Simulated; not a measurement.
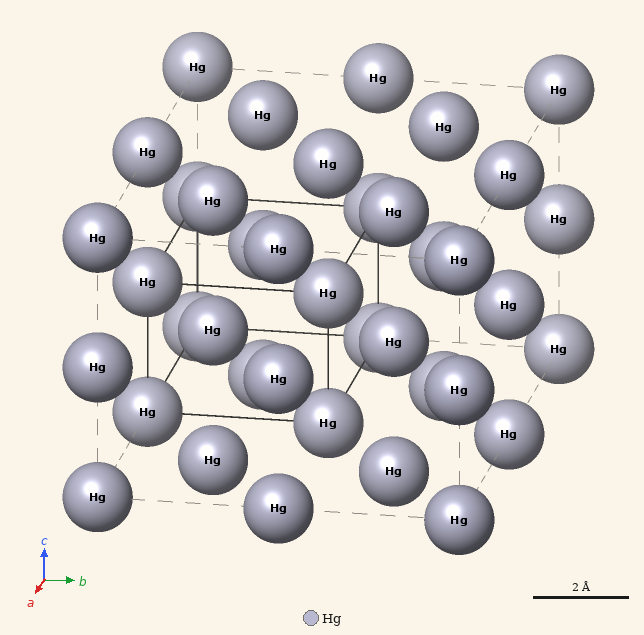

An orthographic spheres-only view of the structure, from a general direction. The drawing covers 2×2×2 cells, and the solid lines enclose one conventional unit cell.

Caption:

- The element is mercury.
- Symmetry: C2/m (No. 12), base-centred monoclinic lattice.
- The cell holds two atoms.
- About every Hg there are six Hg in a distorted octahedral arrangement at about 2.8 to 3.0 Å.

Provenance: a structure listed in the Materials Project. The cell was then strained or its atoms displaced on purpose. An electronic-structure calculation with the program was run on it.

At this level of theory the cell isn't at rest (compressed, at 5 GPa), so its distances can differ from those at equilibrium, the more so the softer the solid.

Run time: the PBE single point behind this took 13 s (wall time) on one thread (processor not recorded). The program was a development build.
